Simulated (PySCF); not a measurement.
## Electronic-structure run, with input and output: Pd

The run: band-structure run of Pd (Fm-3m, 1 atom in the cell). Method and program: Kohn-Sham DFT of a periodic cell in Gaussian orbitals, r2SCAN, DZVP-MOLOPT-SR/GTH-PBE, no spin polarisation (PySCF 2.14.0).

The structure derives from an entry of the Crystallography Open Database. It belongs to a series of runs on one base structure; here: functional = r2SCAN.

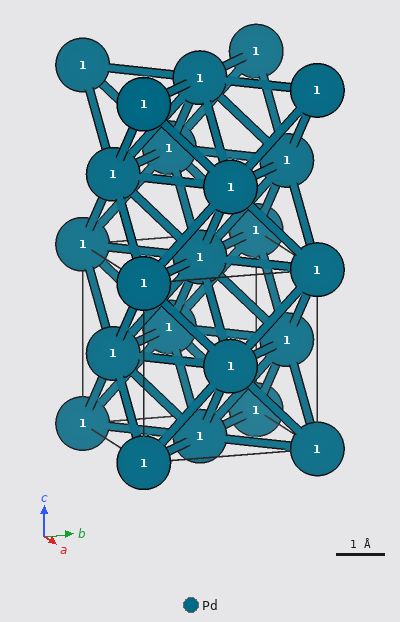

Figure 1. The structure (ball-and-stick view of the cell 4 times as large as that of the calculation, set on its symmetry axes, repeated 1 × 1 × 2, seen slightly off an axis; atoms are numbered from 1 in the order of the input). An atom can appear more than once, as a periodic image. Near neighbours in the periodic cell (some may lie outside the picture): Pd has 12 Pd at 2.75 Å.

Input file
```python
import json
import numpy as np
from pyscf.pbc import gto, scf, dft, df

cell = gto.Cell()
cell.a = '''
  0.0000000000    1.9465000000    1.9465000000
  1.9465000000    0.0000000000    1.9465000000
  1.9465000000    1.9465000000    0.0000000000'''
cell.atom = '''
Pd   0.0000000000    0.0000000000    0.0000000000'''
cell.unit = 'A'
cell.basis = 'DZVP-MOLOPT-SR-GTH-q18'
cell.pseudo = 'GTH-PBE-q18'
cell.ke_cutoff = 102  # hartree
cell.exp_to_discard = 0.02
cell.precision = 1e-08
cell.space_group_symmetry = True
cell.symmorphic = False
cell.max_memory = 5880  # MB
cell.verbose = 4
cell.build()

res = {}
kpts = cell.make_kpts([3, 3, 3], space_group_symmetry=True, time_reversal_symmetry=True)
cell.space_group_symmetry = False  # the mesh holds the operations; no search on the supercells of the integral code
mf = dft.KRKS(cell, kpts, xc='r2scan')
mf = mf.multigrid_numint()
mf = mf.smearing(sigma=0.00183747, method='fermi')  # hartree
mf.conv_tol = 1e-07
mf.max_cycle = 60

mf.kernel()
res.update(converged=bool(mf.converged), e_tot=mf.e_tot, nelec=cell.nelectron, nao=cell.nao, mesh=list(map(int, cell.mesh)), a=cell.lattice_vectors().tolist(), coords=cell.atom_coords().tolist(),
           mo_energy=[np.real(x).tolist() for x in mf.mo_energy], mo_occ=[np.real(x).tolist() for x in mf.mo_occ])
res.update(e_free=mf.e_free, e_zero=mf.e_zero)
res.update(kpts=kpts.kpts_scaled_ibz.tolist(), weights=kpts.weights_ibz.tolist())
res['parts'] = {k: float(np.real(v)) for k, v in mf.scf_summary.items() if np.isscalar(v)}
json.dump(res, open('results.json', 'w'))
if not mf.converged:
    raise SystemExit('SCF not converged')

print('levels (eV)')
for i, kp in enumerate(res['kpts'][:40]):
    print('k %7.4f %7.4f %7.4f  ' % tuple(kp), ' '.join('%.3f' % (x * 27.211386) for x in res['mo_energy'][i][:14]))

mf = mf.to_khf()  # unfold to the whole mesh
kpts = mf.kpts
# Mulliken populations
dm, s = np.asarray(mf.make_rdm1()), np.asarray(mf.get_ovlp())
sites = cell.aoslice_by_atom()[:, 2:]
tot = np.einsum('kij,kji->i', dm, s).real / len(kpts)
res['mulliken'] = [cell.atom_charge(i) - tot[a0:a1].sum() for i, (a0, a1) in enumerate(sites)]
print('Mulliken charges', np.round(res['mulliken'], 5))

scaled = np.array([[0.0, 0.0, 0.0], [0.1, 0.0, 0.1], [0.2, 0.0, 0.2], [0.3, 0.0, 0.3], [0.4, 0.0, 0.4], [0.5, 0.0, 0.5], [0.5, 0.125, 0.625], [0.5, 0.25, 0.75], [0.375, 0.375, 0.75], [0.3125, 0.3125, 0.625], [0.25, 0.25, 0.5], [0.1875, 0.1875, 0.375], [0.125, 0.125, 0.25], [0.0625, 0.0625, 0.125], [0.0, 0.0, 0.0], [0.1, 0.1, 0.1], [0.2, 0.2, 0.2], [0.3, 0.3, 0.3], [0.4, 0.4, 0.4], [0.5, 0.5, 0.5], [0.53125, 0.4375, 0.53125], [0.5625, 0.375, 0.5625], [0.59375, 0.3125, 0.59375], [0.625, 0.25, 0.625], [0.5625, 0.25, 0.6875], [0.5, 0.25, 0.75], [0.5, 0.3, 0.7], [0.5, 0.35, 0.65], [0.5, 0.4, 0.6], [0.5, 0.45, 0.55], [0.5, 0.5, 0.5], [0.475, 0.475, 0.55], [0.45, 0.45, 0.6], [0.425, 0.425, 0.65], [0.4, 0.4, 0.7], [0.375, 0.375, 0.75], [0.625, 0.25, 0.625], [0.583333, 0.166667, 0.583333], [0.541667, 0.083333, 0.541667], [0.5, 0.0, 0.5]])  # GXWKGLUWLK,UX
e_kn = mf.get_bands(cell.get_abs_kpts(scaled))[0]
res.update(band_k=np.asarray(scaled).tolist(), bands=np.asarray(e_kn).real.tolist())
for kp, e in zip(scaled, np.asarray(e_kn).real):
    print('k %7.4f %7.4f %7.4f  ' % tuple(kp), ' '.join('%8.3f' % (x * 27.211386) for x in e[:15]))
res['done'] = True
json.dump(res, open('results.json', 'w'))
```

Hardware: 4 threads of Intel Xeon (Sapphire Rapids), 176 GiB of memory available, shared host.

Run as:
```bash
OMP_NUM_THREADS=4 python -u run.py > log
```

What the program printed
```
Discarded 0 diffused primitive functions, 0 contracted functions

PySCF version 2.14.0

[INPUT] verbose = 4
[INPUT] num. atoms = 1
[INPUT] num. electrons = 18
[INPUT] charge = 0
[INPUT] spin (= nelec alpha-beta = 2S) = 0
[INPUT] symmetry False subgroup None
[INPUT] Mole.unit = A
[INPUT] Symbol           X                Y                Z      unit          X                Y                Z       unit  Magmom
[INPUT]  1 Pd     0.000000000000   0.000000000000   0.000000000000 AA    0.000000000000   0.000000000000   0.000000000000 Bohr   0.0

nuclear repulsion = -100.962017216248
number of shells = 4
number of NR pGTOs = 96
number of NR cGTOs = 25
basis = DZVP-MOLOPT-SR-GTH-q18
ecp = {}
lattice vectors  a1 [0.000000000, 3.678351901, 3.678351901]
                 a2 [3.678351901, 0.000000000, 3.678351901]
                 a3 [3.678351901, 3.678351901, 0.000000000]
dimension = 3
low_dim_ft_type = None
Cell volume = 99.5382
exp_to_discard = 0.02
rcut = 25.438014260058548 (nimgs = [6 6 6])
precision = 1e-08
pseudo = GTH-PBE-q18
ke_cutoff = 102
    = [25 25 25] mesh (15625 PWs)
[Cell] Point group symbol:  m-3m
time reversal: False
k-points in IBZ                         weights
  0:  0.000000,  0.000000,  0.000000    1/27
  1:  0.666667,  0.666667,  0.000000    6/27
  2:  0.666667,  0.666667,  0.333333    12/27
  3:  0.666667,  0.666667,  0.666667    8/27

******** <class 'pyscf.pbc.scf.smearing.SmearingKsymAdaptedKRKS'> ********
method = SmearingKsymAdaptedKRKS
initial guess = minao
damping factor = 0
level_shift factor = 0
DIIS = <class 'pyscf.scf.diis.CDIIS'>
diis_start_cycle = 1
diis_space = 8
diis_damp = 0
SCF conv_tol = 1e-07
SCF conv_tol_grad = None
SCF max_cycles = 60
direct_scf = True
direct_scf_tol = 1e-13

******** PBC SCF flags ********
N kpts (BZ) = 27
N kpts (IBZ) = 4
Exchange divergence treatment (exxdiv) = ewald
    madelung (= occupied orbital energy shift) = 0.2077407761651195
    Total energy shift due to Ewald probe charge = -1/2 * Nelec*madelung = -1.86966698549
DF object = <pyscf.pbc.df.fft.FFTDF object>
XC functionals = r2scan
small_rho_cutoff = 0
Uniform grid, mesh = [25 25 25]
Set gradient conv threshold to 0.000316228
nelec by numeric integration = 18.000133792512994
init E= -127.422727477294
    sigma = 0.00183747  Optimized mu = 0.801672339961  entropy = 0.857525261437
nelec by numeric integration = 17.999999999999837
    Total E(T) = -127.154331208617  Free energy = -127.155906885559  E0 = -127.155119047088
cycle= 1 E= -127.154331208617  delta_E= 0.268  |g|= 0.819  |ddm|= 3.96
    sigma = 0.00183747  Optimized mu = 0.571301522644  entropy = 0.292852275391
nelec by numeric integration = 17.99999999999994
    Total E(T) = -126.96134679625  Free energy = -126.96188490352  E0 = -126.961615849885
cycle= 2 E= -126.96134679625  delta_E= 0.193  |g|= 1.27  |ddm|= 6.57
    sigma = 0.00183747  Optimized mu = 0.713882434652  entropy = 0.986034282896
nelec by numeric integration = 17.99999999999987
    Total E(T) = -127.256079179644  Free energy = -127.257890988058  E0 = -127.256985083851
cycle= 3 E= -127.256079179644  delta_E= -0.295  |g|= 0.00916  |ddm|= 4.25
    sigma = 0.00183747  Optimized mu = 0.712812207846  entropy = 0.950611444036
nelec by numeric integration = 17.99999999999987
    Total E(T) = -127.256164950008  Free energy = -127.257911670018  E0 = -127.257038310013
cycle= 4 E= -127.256164950008  delta_E= -8.58e-05  |g|= 0.00244  |ddm|= 0.117
    sigma = 0.00183747  Optimized mu = 0.713122176892  entropy = 0.94754214782
nelec by numeric integration = 17.99999999999985
    Total E(T) = -127.256171583173  Free energy = -127.257912663443  E0 = -127.257042123308
cycle= 5 E= -127.256171583173  delta_E= -6.63e-06  |g|= 0.000133  |ddm|= 0.0134
    sigma = 0.00183747  Optimized mu = 0.713139808919  entropy = 0.947491271439
nelec by numeric integration = 17.99999999999987
    Total E(T) = -127.256171679688  Free energy = -127.257912666474  E0 = -127.257042173081
cycle= 6 E= -127.256171679688  delta_E= -9.65e-08  |g|= 3.26e-06  |ddm|= 0.000474
    sigma = 0.00183747  Optimized mu = 0.713140481203  entropy = 0.94748623647
```

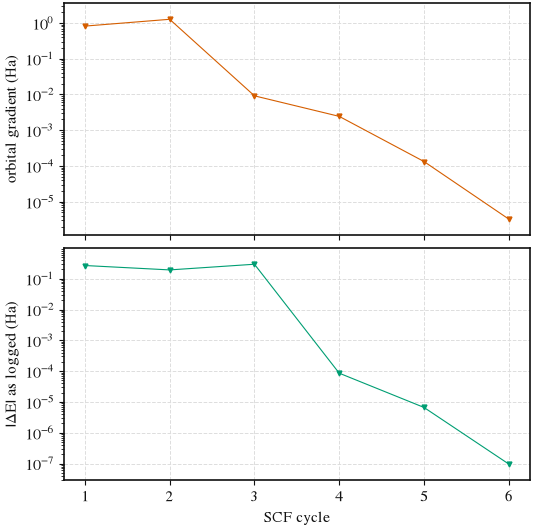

Figure 2. Convergence of the self-consistent field: orbital gradient and size of the energy change against the SCF cycle. The residual falls almost steadily, with no more than small rises.

```
nelec by numeric integration = 17.99999999999985
    Total E(T) = -127.256171688937  Free energy = -127.257912666472  E0 = -127.257042177705
Extra cycle  E= -127.256171688937  delta_E= -9.25e-09  |g|= 3.49e-06  |ddm|= 4.95e-05
converged SCF energy = -127.256171688937
levels (eV)
k  0.0000  0.0000  0.0000   -71.368 -31.714 -31.714 -31.714 12.805 16.939 16.939 16.939 18.580 18.580 50.159 50.159 50.159 56.261
k  0.6667  0.6667  0.0000   -71.318 -32.019 -31.834 -31.834 14.865 15.137 19.115 19.115 19.470 19.703 37.254 37.448 37.448 43.334
k  0.6667  0.6667  0.3333   -71.305 -32.003 -32.001 -31.820 15.383 16.159 17.163 18.438 19.369 26.486 29.488 32.094 39.511 51.636
k  0.6667  0.6667  0.6667   -71.331 -32.035 -31.760 -31.760 14.629 17.092 17.092 18.227 19.218 19.218 32.363 45.918 45.918 52.583
Mulliken charges [0.]
nelec by numeric integration = 17.99999999999985
k  0.0000  0.0000  0.0000    -71.368  -31.714  -31.714  -31.714   12.805   16.939   16.939   16.939   18.580   18.580   50.159   50.159   50.159   56.261   56.261
k  0.1000  0.0000  0.1000    -71.362  -31.754  -31.730  -31.730   13.274   16.681   17.165   17.165   18.318   18.687   46.632   46.632   48.082   53.696   57.849
k  0.2000  0.0000  0.2000    -71.345  -31.858  -31.770  -31.770   14.453   16.047   17.815   17.815   17.886   18.976   42.188   42.188   43.779   45.703   61.060
k  0.3000  0.0000  0.3000    -71.324  -31.982  -31.819  -31.819   14.983   15.340   18.772   18.772   18.880   19.350   38.468   38.468   39.058   43.242   61.590
k  0.4000  0.0000  0.4000    -71.307  -32.080  -31.859  -31.859   14.543   14.822   19.669   19.736   19.736   21.659   34.023   35.857   35.857   43.586   60.311
k  0.5000  0.0000  0.5000    -71.301  -32.116  -31.874  -31.874   14.304   14.634   19.794   20.174   20.174   23.642   31.353   34.898   34.898   43.782   59.385
k  0.5000  0.1250  0.6250    -71.301  -32.081  -31.910  -31.875   14.761   15.090   18.478   19.241   20.175   25.886   31.403   32.985   33.851   46.918   53.551
k  0.5000  0.2500  0.7500    -71.301  -31.996  -31.996  -31.877   15.391   16.422   16.422   18.504   20.176   29.480   29.480   31.660   32.229   53.825   53.825
k  0.3750  0.3750  0.7500    -71.302  -32.048  -31.963  -31.841   14.997   15.611   17.884   18.869   19.705   27.534   29.041   31.645   37.600   50.829   55.211
k  0.3125  0.3125  0.6250    -71.307  -32.017  -31.975  -31.809   15.581   16.376   16.879   18.255   19.178   25.323   30.514   32.416   40.604   51.422   58.033
k  0.2500  0.2500  0.5000    -71.318  -32.020  -31.896  -31.776   15.952   16.343   16.731   17.910   18.554   22.382   33.728   33.954   44.338   49.362   56.949
k  0.1875  0.1875  0.3750    -71.333  -31.957  -31.821  -31.748   15.323   16.252   17.118   17.897   17.931   20.224   36.902   37.057   48.697   50.691   54.491
k  0.1250  0.1250  0.2500    -71.350  -31.852  -31.763  -31.729   14.138   16.479   17.320   17.407   18.140   18.966   40.605   41.620   51.868   53.141   53.829
k  0.0625  0.0625  0.1250    -71.363  -31.754  -31.727  -31.718   13.167   16.795   17.060   17.100   18.444   18.607   45.725   47.548   50.403   53.563   56.154
k  0.0000  0.0000  0.0000    -71.368  -31.714  -31.714  -31.714   12.805   16.939   16.939   16.939   18.580   18.580   50.159   50.159   50.159   56.261   56.261
k  0.1000  0.1000  0.1000    -71.364  -31.756  -31.720  -31.720   13.152   16.825   17.061   17.061   18.529   18.529   45.091   49.074   49.074   57.455   57.455
k  0.2000  0.2000  0.2000    -71.351  -31.863  -31.736  -31.736   14.027   16.732   17.244   17.244   18.569   18.569   38.662   47.607   47.607   55.829   55.829
k  0.3000  0.3000  0.3000    -71.336  -31.994  -31.755  -31.755   14.612   17.159   17.159   17.611   19.016   19.016   33.825   46.349   46.349   53.070   53.070
k  0.4000  0.4000  0.4000    -71.323  -32.100  -31.770  -31.770   14.562   16.965   16.965   19.586   19.586   19.681   29.753   45.150   45.150   52.067   52.067
k  0.5000  0.5000  0.5000    -71.318  -32.140  -31.776  -31.776   14.487   16.880   16.880   19.836   19.836   21.118   27.695   44.645   44.645   51.878   51.878
k  0.5312  0.4375  0.5312    -71.316  -32.128  -31.801  -31.782   14.699   16.714   17.066   18.811   19.802   22.429   27.697   42.540   43.491   48.636   53.321
k  0.5625  0.3750  0.5625    -71.311  -32.096  -31.866  -31.800   15.183   16.341   17.585   17.710   19.715   24.420   27.785   37.664   41.332   48.422   56.071
k  0.5938  0.3125  0.5938    -71.306  -32.053  -31.943  -31.823   15.291   16.047   17.351   18.296   19.632   26.567   28.114   33.781   39.230   50.140   58.175
k  0.6250  0.2500  0.6250    -71.302  -32.048  -31.963  -31.841   14.997   15.611   17.884   18.869   19.705   27.534   29.041   31.645   37.600   50.829   55.211
k  0.5625  0.2500  0.6875    -71.302  -32.034  -31.967  -31.859   15.222   15.751   17.337   18.699   19.980   28.040   29.355   31.650   35.015   50.578   55.330
k  0.5000  0.2500  0.7500    -71.301  -31.996  -31.996  -31.877   15.391   16.422   16.422   18.504   20.176   29.480   29.480   31.660   32.229   53.825   53.825
k  0.5000  0.3000  0.7000    -71.303  -32.018  -31.975  -31.859   15.526   16.217   16.577   18.480   19.959   28.145   28.718   33.399   33.671   51.073   56.245
k  0.5000  0.3500  0.6500    -71.307  -32.061  -31.920  -31.826   15.725   15.889   17.042   18.137   19.715   26.102   28.041   36.083   36.720   48.777   61.668
k  0.5000  0.4000  0.6000    -71.312  -32.102  -31.852  -31.799   15.143   16.353   17.510   17.827   19.734   24.106   27.759   39.089   40.444   47.712   57.838
k  0.5000  0.4500  0.5500    -71.316  -32.130  -31.797  -31.782   14.670   16.735   17.041   18.908   19.806   22.290   27.696   43.066   43.459   48.667   53.340
k  0.5000  0.5000  0.5000    -71.318  -32.140  -31.776  -31.776   14.487   16.880   16.880   19.836   19.836   21.118   27.695   44.645   44.645   51.878   51.878
k  0.4750  0.4750  0.5500    -71.317  -32.132  -31.792  -31.780   14.625   16.772   17.000   19.067   19.814   22.069   27.694   43.387   43.861   49.214   52.852
k  0.4500  0.4500  0.6000    -71.314  -32.111  -31.836  -31.792   14.984   16.495   17.344   18.100   19.753   23.595   27.728   39.516   42.223   48.158   54.953
k  0.4250  0.4250  0.6500    -71.309  -32.079  -31.898  -31.809   15.316   16.216   17.431   17.859   19.676   25.272   27.884   36.001   40.457   48.973   57.077
k  0.4000  0.4000  0.7000    -71.305  -32.046  -31.956  -31.827   15.239   15.970   17.419   18.437   19.626   26.987   28.201   33.132   38.855   50.522   58.414
k  0.3750  0.3750  0.7500    -71.302  -32.048  -31.963  -31.841   14.997   15.611   17.884   18.869   19.705   27.534   29.041   31.645   37.600   50.829   55.211
k  0.6250  0.2500  0.6250    -71.302  -32.048  -31.963  -31.841   14.997   15.611   17.884   18.869   19.705   27.534   29.041   31.645   37.600   50.829   55.211
k  0.5833  0.1667  0.5833    -71.301  -32.085  -31.920  -31.859   14.664   15.080   18.768   19.315   19.960   25.761   31.428   31.712   36.134   47.124   54.023
k  0.5417  0.0833  0.5417    -71.301  -32.108  -31.886  -31.870   14.409   14.740   19.662   19.685   20.120   24.309   31.363   33.972   35.211   44.593   57.287
k  0.5000  0.0000  0.5000    -71.301  -32.116  -31.874  -31.874   14.304   14.634   19.794   20.174   20.174   23.642   31.353   34.898   34.898   43.782   59.385
```

Key numbers

- outcome: converged
- space group (tolerance 0.01 Å): Fm-3m (225)
- electrons treated: 18
- free energy: −3462.8642 eV
- total energy: −3462.8168 eV
- Fermi energy: 19.406 eV
- gap on the k-point mesh: none (metallic)
- wall time: 49 s (CPU time 2.8 min)
- peak memory: 4.7 GiB

Notes

Points of doubt noted for this run: coarse mesh. The k-point mesh may be coarse for a cell of this size, so the results may not be converged.
